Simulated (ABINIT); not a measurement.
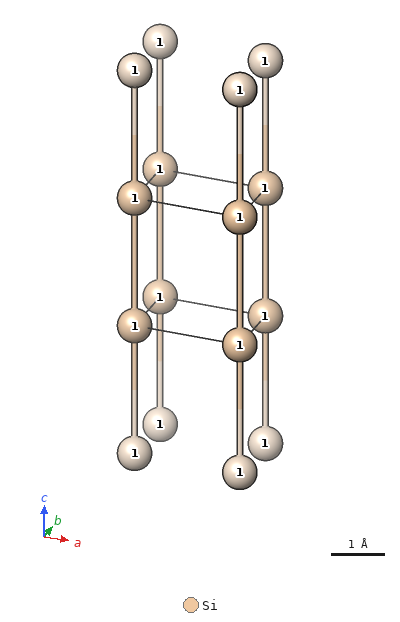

**Figure 1.** The structure as given in the input (ball-and-stick view of the cell of the calculation, seen slightly off an axis; neighbours outside the cell are drawn fainter; atoms are numbered from 1 in the order of the input). An atom can appear more than once, as a periodic image.

## Geometry relaxation, with input and output: Si (part 1 of 2)

- system: Si (P6/mmm, 1 atom in the cell)
- method: Kohn-Sham DFT of a periodic cell, PBE with D3(BJ), JTH PAW PBE v2.0, no spin polarisation (ABINIT 10.8.3)

The structure derives from a Materials Project entry.

## Output
```
.Version 10.8.3 of ABINIT
 Symmetries : space group P6/m m m (#191); Bravais hP (primitive hexag.)
================================================================================
 Values of the parameters that define the memory need of the present run
     intxc =       0    ionmov =      22      iscf =      17    lmnmax =       8
     lnmax =       4     mgfft =      20  mpssoang =       2    mqgrid =    3001
     natom =       1  nloc_mem =       2    nspden =       1   nspinor =       1
    nsppol =       1      nsym =      24    n1xccc =       1    ntypat =       1
    occopt =       3   xclevel =       2
       mpw =         357          nfft =        7200          nkpt =         114
 PAW method is used; the additional fine FFT grid is defined by:
   mgfftf=        30    nfftf =     24300
================================================================================
================================================================================

--------------------------------------------------------------------------------
------------- Echo of variables that govern the present computation ------------
--------------------------------------------------------------------------------
 -outvars: echo values of preprocessed input variables --------
            acell      4.9521082180E+00  4.9521082181E+00  4.6607343234E+00 Bohr
              amu      2.80855000E+01
          chkprim           0
      chksymtnons           0
          dilatmx      1.08000000E+00
             ecut      1.50000000E+01 Hartree
           ecutsm      5.00000000E-01 Hartree
           enunit           1
           ionmov          22
                       outvar_i_n : Printing only first  50 k-points.
              ixc          11
                       outvar_i_n : Printing only first  50 k-points.
         kptrlatt       12    0    0      0   12    0      0    0   11
          kptrlen      5.12680776E+01
            natom           1
            nband           6
            ngfft          20      20      18
          ngfftdg          30      30      27
             nkpt         114
            nstep         100
             nsym          24
            ntime          60
           ntypat           1
                       prtocc : prtvol=0, do not print more k-points.
           occopt           3
          optcell           2
        pawecutdg      3.00000000E+01 Hartree
         pawxcdev           0
           prtden           0
        prtebands           0
           prteig           0
            prtwf           0
            rprim      1.0000000000E+00  0.0000000000E+00  0.0000000000E+00
                      -5.0000000000E-01  8.6602540380E-01  0.0000000000E+00
                       0.0000000000E+00  0.0000000000E+00  1.0000000000E+00
          spgroup         191
           tolmxf      2.00000000E-04
           tolsym      1.00000000E-06
           tolvrs      1.00000000E-09
           tsmear      1.83747000E-03 Hartree
            typat      1
           useylm           1
           vdw_xc           7
                       outvars : Printing only first  50 k-points.
            znucl       14.00000

================================================================================

 chkinp: Checking input parameters for consistency.

================================================================================
== DATASET  1 ==================================================================

--- !DatasetInfo
iteration_state: {dtset: 1, }
dimensions: {natom: 1, nkpt: 114, mband: 6, nsppol: 1, nspinor: 1, nspden: 1, mpw: 357, }
cutoff_energies: {ecut:  15.0, pawecutdg:  30.0, }
electrons: {nelect:   4.00000000E+00, charge:   0.00000000E+00, occopt:   3.00000000E+00, tsmear:   1.83747000E-03, }
meta: {optdriver: 0, ionmov: 22, optcell: 2, iscf: 17, paral_kgb: 0, }
...

 Exchange-correlation functional for the present dataset will be:
  GGA: Perdew-Burke-Ernzerhof functional - ixc=11
  J.P.Perdew, K.Burke, M.Ernzerhof, PRL 77, 3865 (1996)

 Real(R)+Recip(G) space primitive vectors, cartesian coordinates (Bohr,Bohr^-1):
 R(1)=  4.9521082  0.0000000  0.0000000  G(1)=  0.2019342  0.1165868  0.0000000
 R(2)= -2.4760541  4.2886515  0.0000000  G(2)=  0.0000000  0.2331735  0.0000000
 R(3)=  0.0000000  0.0000000  4.6607343  G(3)=  0.0000000  0.0000000  0.2145585
 Unit cell volume ucvol=  9.8984053E+01 bohr^3
 Angles (23,13,12)=  9.00000000E+01  9.00000000E+01  1.20000000E+02 degrees

 Coarse grid specifications (used for wave-functions):

 getcut: wavevector=  0.0000  0.0000  0.0000  ngfft=  20  20  18
         ecut(hartree)=     17.496   => boxcut(ratio)=   2.05108

 Fine grid specifications (used for densities):

 getcut: wavevector=  0.0000  0.0000  0.0000  ngfft=  30  30  27
         ecut(hartree)=     34.992   => boxcut(ratio)=   2.09493

--- Pseudopotential description ------------------------------------------------
- pspini: atom type   1  psp file is ./Si.GGA_PBE-JTH.xml
 Pseudopotential format is: paw10
 basis_size (lnmax)=  4 (lmn_size=  8), orbitals=   0   0   1   1
 Spheres core radius: rc_sph= 1.90944987
 Shapefunction is BESSEL type: shapef(r,l)=aa(1,l)*jl(q(1,l)*r)+aa(2,l)*jl(q(2,l)*r)
 Radius for shape functions =  1.60149249
 Compensation charge density is not taken into account in XC energy/potential

   1.89291167E+01                                ecore*ucvol(ha*bohr**3)
--------------------------------------------------------------------------------

================================================================================

=== [ionmov=22] Limited-memory Broyden-Fletcher-Goldfarb-Shanno method
================================================================================

--- Iteration: ( 1/60) Internal Cycle: (1/1)
--------------------------------------------------------------------------------

---SELF-CONSISTENT-FIELD CONVERGENCE--------------------------------------------

--- !BeginCycle
iteration_state: {dtset: 1, itime: 1, icycle: 1, }
solver: {iscf: 17, nstep: 100, nline: 4, wfoptalg: 10, }
tolerances: {tolvrs: 1.00E-09, }
...

     iter   Etot(hartree)      deltaE(h)  residm     nres2
 ETOT  1  -3.9549668255577    -3.955E+00 1.076E+00 8.263E-01
 ETOT  2  -3.9910450483967    -3.608E-02 1.351E-01 1.994E-01
 ETOT  3  -3.9909576912774     8.736E-05 2.086E-02 5.637E-02
 ETOT  4  -3.9909222295615     3.546E-05 7.568E-04 5.142E-04
 ETOT  5  -3.9909196382089     2.591E-06 5.611E-04 5.001E-06
 ETOT  6  -3.9909193991427     2.391E-07 2.876E-04 1.027E-07
 ETOT  7  -3.9909194016461    -2.503E-09 3.242E-04 2.068E-08
 ETOT  8  -3.9909194015074     1.388E-10 8.895E-05 3.339E-09
 ETOT  9  -3.9909194014523     5.508E-11 2.100E-04 6.338E-11

 At SCF step    9       nres2   =  6.34E-11 < tolvrs=  1.00E-09 =>converged.

 Cartesian components of stress tensor (hartree/bohr^3)
  sigma(1 1)=  1.03019649E-04  sigma(3 2)=  0.00000000E+00
  sigma(2 2)=  1.03019649E-04  sigma(3 1)=  0.00000000E+00
  sigma(3 3)= -4.28559543E-05  sigma(2 1)=  2.37251607E-14

--- !ResultsGS
iteration_state: {dtset: 1, itime: 1, icycle: 1, }
comment   : Summary of ground state results
lattice_vectors:
- [  4.9521082,   0.0000000,   0.0000000, ]
- [ -2.4760541,   4.2886515,   0.0000000, ]
- [  0.0000000,   0.0000000,   4.6607343, ]
lattice_lengths: [   4.95211,    4.95211,    4.66073, ]
lattice_angles: [ 90.000,  90.000, 120.000, ] # degrees, (23, 13, 12)
lattice_volume:   9.8984053E+01
convergence: {deltae:  5.508E-11, res2:  6.338E-11, residm:  2.100E-04, diffor: null, }
etotal    :  -3.99091940E+00
entropy   :   0.00000000E+00
fermie    :   3.28784733E-01
cartesian_stress_tensor: # hartree/bohr^3
- [  1.03019649E-04,   2.37251607E-14,   0.00000000E+00, ]
- [  2.37251607E-14,   1.03019649E-04,   0.00000000E+00, ]
- [  0.00000000E+00,   0.00000000E+00,  -4.28559543E-05, ]
pressure_GPa:  -1.6003E+00
xred      :
- [  0.0000E+00,   0.0000E+00,   0.0000E+00, Si]
cartesian_forces: # hartree/bohr
- [ -0.00000000E+00,  -0.00000000E+00,  -0.00000000E+00, ]
force_length_stats: {min:   0.00000000E+00, max:   0.00000000E+00, mean:   0.00000000E+00, }
...

 Integrated electronic density in atomic spheres:
 ------------------------------------------------
 Atom  Sphere_radius  Integrated_density
    1        1.90945          1.50267965

---OUTPUT-----------------------------------------------------------------------

 Cartesian coordinates (xcart) [bohr]
  0.00000000000000E+00  0.00000000000000E+00  0.00000000000000E+00
 Reduced coordinates (xred)
  0.00000000000000E+00  0.00000000000000E+00  0.00000000000000E+00
 Cartesian forces (fcart) [Ha/bohr]; max,rms= 0.00000E+00 0.00000E+00 (free atoms)
 -0.00000000000000E+00 -0.00000000000000E+00 -0.00000000000000E+00
 Gradient of E wrt nuclear positions in reduced coordinates (gred)
  0.00000000000000E+00 -0.00000000000000E+00  0.00000000000000E+00
 Scale of Primitive Cell (acell) [bohr]
  4.95210821800000E+00  4.95210821810000E+00  4.66073432340000E+00
 Real space primitive translations (rprimd) [bohr]
  4.95210821800000E+00  0.00000000000000E+00  0.00000000000000E+00
 -2.47605410905000E+00  4.28865151924135E+00  0.00000000000000E+00
  0.00000000000000E+00  0.00000000000000E+00  4.66073432340000E+00
 Unitary Cell Volume (ucvol) [Bohr^3]=  9.89840530380790E+01
 Angles (23,13,12)= [degrees]
  9.00000000000000E+01  9.00000000000000E+01  1.19999999999554E+02
 Lengths [Bohr]
  4.95210821800000E+00  4.95210821816674E+00  4.66073432340000E+00
 Stress tensor in cartesian coordinates (strten) [Ha/bohr^3]
  1.03019648661735E-04  2.37251606890846E-14  0.00000000000000E+00
  2.37251606890846E-14  1.03019648506417E-04  0.00000000000000E+00
  0.00000000000000E+00  0.00000000000000E+00 -4.28559542680475E-05
 Total energy (etotal) [Ha]= -3.99091940145229E+00

--- Iteration: ( 2/60) Internal Cycle: (1/1)
--------------------------------------------------------------------------------

---SELF-CONSISTENT-FIELD CONVERGENCE--------------------------------------------

--- !BeginCycle
iteration_state: {dtset: 1, itime: 2, icycle: 1, }
solver: {iscf: 17, nstep: 100, nline: 4, wfoptalg: 10, }
tolerances: {tolvrs: 1.00E-09, }
...

     iter   Etot(hartree)      deltaE(h)  residm     nres2
 ETOT  1  -3.9909792346665    -3.991E+00 5.649E-02 2.623E-03
 ETOT  2  -3.9909783126501     9.220E-07 9.085E-03 2.087E-04
 ETOT  3  -3.9909773577510     9.549E-07 2.087E-03 1.982E-05
 ETOT  4  -3.9909772833074     7.444E-08 2.263E-03 5.061E-07
 ETOT  5  -3.9909772869336    -3.626E-09 3.378E-04 8.635E-09
 ETOT  6  -3.9909772871033    -1.697E-10 4.940E-04 4.602E-10

 At SCF step    6       nres2   =  4.60E-10 < tolvrs=  1.00E-09 =>converged.

 Cartesian components of stress tensor (hartree/bohr^3)
  sigma(1 1)=  7.01989147E-05  sigma(3 2)=  0.00000000E+00
  sigma(2 2)=  7.01989145E-05  sigma(3 1)=  0.00000000E+00
  sigma(3 3)= -2.86559536E-05  sigma(2 1)=  2.35652051E-14

--- !ResultsGS
iteration_state: {dtset: 1, itime: 2, icycle: 1, }
comment   : Summary of ground state results
lattice_vectors:
- [  4.9368033,   0.0000000,   0.0000000, ]
- [ -2.4684016,   4.2753971,   0.0000000, ]
- [  0.0000000,   0.0000000,   4.6667265, ]
lattice_lengths: [   4.93680,    4.93680,    4.66673, ]
lattice_angles: [ 90.000,  90.000, 120.000, ] # degrees, (23, 13, 12)
lattice_volume:   9.8499637E+01
convergence: {deltae: -1.697E-10, res2:  4.602E-10, residm:  4.940E-04, diffor: null, }
etotal    :  -3.99097729E+00
entropy   :   0.00000000E+00
fermie    :   3.30802869E-01
cartesian_stress_tensor: # hartree/bohr^3
- [  7.01989147E-05,   2.35652051E-14,   0.00000000E+00, ]
- [  2.35652051E-14,   7.01989145E-05,   0.00000000E+00, ]
- [  0.00000000E+00,   0.00000000E+00,  -2.86559536E-05, ]
pressure_GPa:  -1.0959E+00
xred      :
- [  0.0000E+00,   0.0000E+00,   0.0000E+00, Si]
cartesian_forces: # hartree/bohr
- [ -0.00000000E+00,  -0.00000000E+00,  -0.00000000E+00, ]
force_length_stats: {min:   0.00000000E+00, max:   0.00000000E+00, mean:   0.00000000E+00, }
...

 Integrated electronic density in atomic spheres:
 ------------------------------------------------
 Atom  Sphere_radius  Integrated_density
    1        1.90945          1.51645882

---OUTPUT-----------------------------------------------------------------------
```

The PBE+D3(BJ) cell relaxation behind this took 13 s on one thread of Arm Neoverse V2. Launch command: `abinit run.abi > log 2>&1`. The host was shared, so the time is rough.
